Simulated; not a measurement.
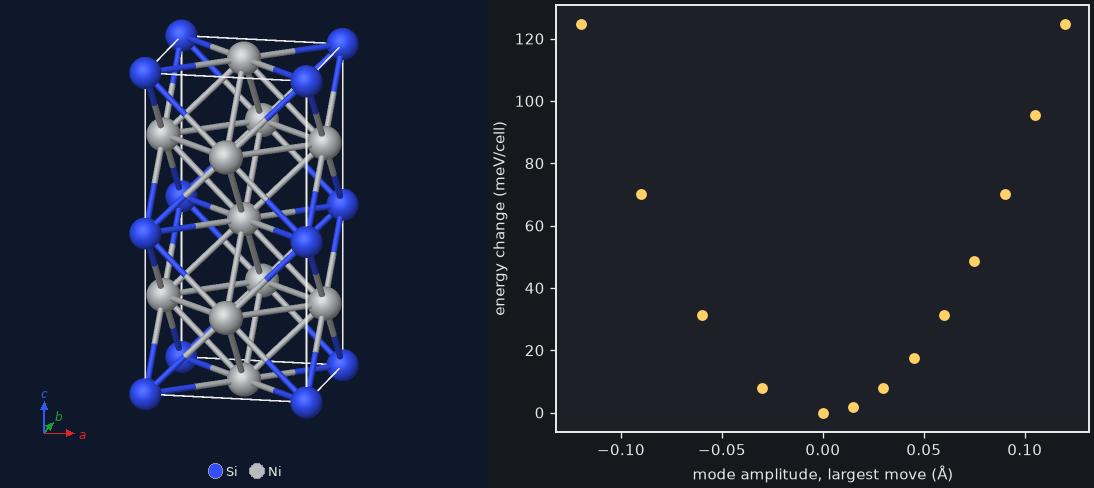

The figure shows the energy change against mode amplitude for SiNi₃, space group Pm-3m (No. 221). The cell is drawn beside the plot.

The given structure:
```yaml
crystal:
  lattice:
    - [3.46125, 0.00000, 0.00000]
    - [0.00000, 3.46125, 0.00000]
    - [0.00000, 0.00000, 6.92249]
  atoms:
    - { symbol: Si, position: [0.00000, 0.00000, 0.50000] }
    - { symbol: Si, position: [0.00000, 0.00000, 0.00000] }
    - { symbol: Ni, position: [0.00000, 0.50000, 0.25000] }
    - { symbol: Ni, position: [0.00000, 0.50000, 0.75000] }
    - { symbol: Ni, position: [0.50000, 0.00000, 0.25000] }
    - { symbol: Ni, position: [0.50000, 0.00000, 0.75000] }
    - { symbol: Ni, position: [0.50000, 0.50000, 0.00000] }
    - { symbol: Ni, position: [0.50000, 0.50000, 0.50000] }
```

Displacement pattern for amplitude 1 (x, y, z for each atom, in the order of the cell):
```tsv
atom	x	y	z
Si1	0.00	0.00	0.00
Si2	0.00	0.00	0.00
Ni3	-0.44	-0.90	0.00
Ni4	0.44	0.90	0.00
Ni5	-0.63	-0.63	0.00
Ni6	0.63	0.63	0.00
Ni7	0.00	0.00	0.00
Ni8	0.00	0.00	0.00
```

Method: a normal mode of the cell frozen into a crystal at growing amplitude, by plane-wave density functional theory with PAW datasets, free energies less that of the undisturbed cell, pressure positive in compression; scalar-relativistic. Level: PBEsol, no spin polarisation.

```tsv
setting	value
wave cutoff	420 eV
k mesh	14×14×8
occupations	Gaussian
smearing width	0.15 eV
k shift	(0, 0, 0) (mesh steps)
start	relaxed
```

The points at mode amplitude −0.09, −0.03, 0.06 and 0.12 follow from computed ones by symmetry.

From this curve and the settings, what does the calculation give for the force along the mode and pressure at the same points?

The force along the mode falls from 2.08 eV/Å at mode amplitude −0.120 Å to −2.08 eV/Å at 0.120 Å, and changes sign near 0.000 Å. The pressure goes from 0.866 GPa at mode amplitude −0.120 Å to 0.866 GPa at 0.120 Å, not monotonically, with a low of −0.025 GPa at 0.000 Å.

```csv
"mode amplitude, largest move (Å)",force along the mode (eV/Å),pressure (GPa)
-0.120,2.08,0.866
-0.090,1.56,0.477
-0.060,1.04,0.199
-0.030,0.52,0.031
0.000,0.00,-0.025
0.015,-0.26,-0.011
0.030,-0.52,0.031
0.045,-0.78,0.101
0.060,-1.04,0.199
0.075,-1.30,0.324
0.090,-1.56,0.477
0.105,-1.82,0.658
0.120,-2.08,0.866
```

Keep in mind: no spin polarisation, a magnetic state may lie lower.

Time and hardware: 9 of the runs behind this (PBEsol single point; inputs of 8 atoms) took 22 to 62 s of wall time each (median 47 s), on 2 threads of Intel Xeon Platinum 8488C (Sapphire Rapids). Launch command: `dft run input.yaml --threads 2 --pin off --max-ram 5120MiB --backend cpu --events-out ev --progress --plain --runs-dir out`. The hosts were shared, so the times are rough. The program was a development build.
